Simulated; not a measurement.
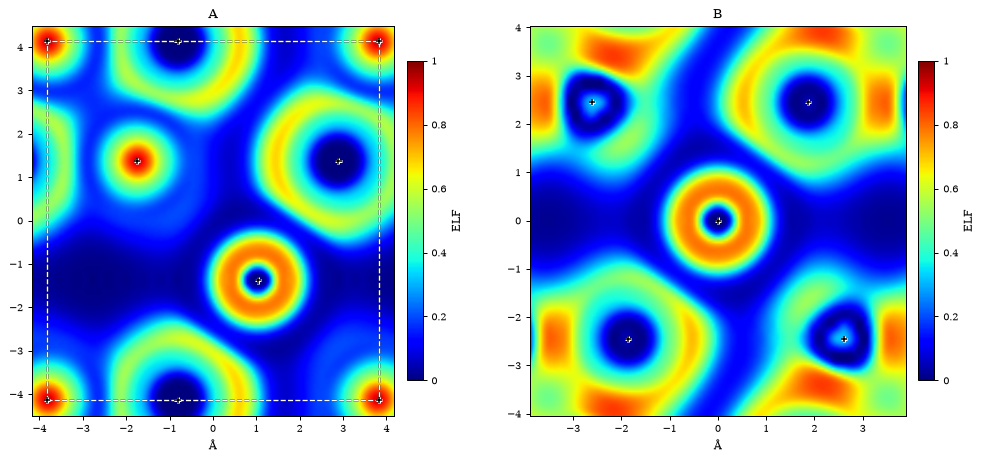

The ELF of 2 systems, each on a plane through atoms (crosses mark nuclei in the plane).

Method: DFT PBE, spin-orbit coupling, plane waves, PAW.

System 1: EuCd2Sb2, the (110) plane of the calculation cell. Space group P-3m1; a cell that goes back to a database of computed crystals (as listed there, or changed since), not necessarily the ambient phase; started from the EuCd2Sb2 prototype, which need not be the ambient phase; no Hubbard U on the f states.

System 2: EuAl2Ge2, the (110) plane of the calculation cell. Space group P-3m1; started from the EuAl2Ge2 prototype; no Hubbard U on the f states.

> Match each panel to its system.

Panel A is system 1, EuCd2Sb2: the plane holds Cd, Eu and Sb. Cd–Sb (2.92 Å): the ELF is about 0.45 at the midpoint; no shared electron pair shows on this line. Panel B is system 2, EuAl2Ge2: the plane holds Eu, Al and Ge. Eu–Ge (3.08 Å): the ELF peaks at about 0.55 in the valence shell of Ge, 1.2 Å from its nucleus, and drops to about 0.15 between the two atoms (no localised pair shows between them).

Time and hardware: of two timed runs behind this (inputs of 5 atoms), the shorter needed 2 min of wall time and the longer 3 min, on 4 threads of Arm Neoverse V2. For example: PBE single point with spin-orbit coupling, 2 min. The hosts were shared with other jobs. The program was a development build.
